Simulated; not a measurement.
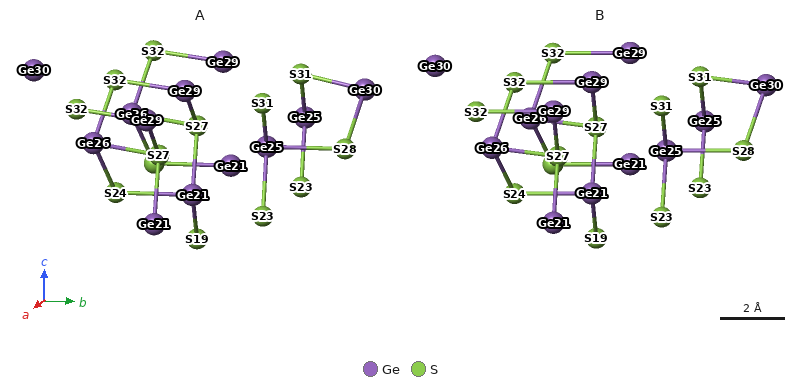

Two geometries of a slab of composition GeS (cut from the Pnma phase), drawn at one scale. One is the start of a relaxation, the other its converged end. A ball-and-stick model of the atoms within 5.8 Å of the atom that moves most (axes of the 2 × 1 repeat of the cell, outlined in the plane, without the vacuum (origin shifted)), seen slightly off an axis.

Level of theory: DFT r2SCAN, scalar-relativistic, plane waves, PAW. (plane-wave cutoff 500 eV; k-point mesh 6 × 3 × 1; occupations gaussian; smearing width 0.05 eV; no spin polarisation; dipole correction; atoms relaxed in a fixed cell; force threshold 0.02 eV/Å; at most 60 steps)

> Which of the two is the end point?

Structure A is the relaxed one. Case: (0 1 0) slab, atoms relaxed. The slab is the (0 1 0) face of GeS. The largest moves relative to the structure's centre, 0.42 Å, are those of Ge1, Ge2, Ge29 and Ge30. Ge29 goes at 59° to the normal (−c side). By element the largest moves are Ge 0.42 Å, S 0.09 Å. The cell doesn't change. Among the contacts that change: Ge29–S32 2.440 → 2.237 Å, Ge25–S31 2.420 → 2.336 Å, S23–Ge25 2.420 → 2.476 Å, Ge21–S27 2.420 → 2.459 Å. Among the angles between lasting bonds that change: Ge26–S32–Ge29 107.5° → 97.0°, Ge21–S27–Ge29 95.7° → 89.2°, S27–Ge29–S32 93.8° → 99.0°. Over 7 accepted moves (8 points after the start) the energy falls by 1.092 eV per cell of the calculation. The largest force component goes from 1.3 to 0.0065 eV/Å. The line search rejected the trial step at point 6 of the run, counted from 0. The run took 8.9 min on 4 threads of AMD EPYC 9R45 96-Core Processor (Zen 5), with other jobs on the host, peak memory 8.3 GiB.
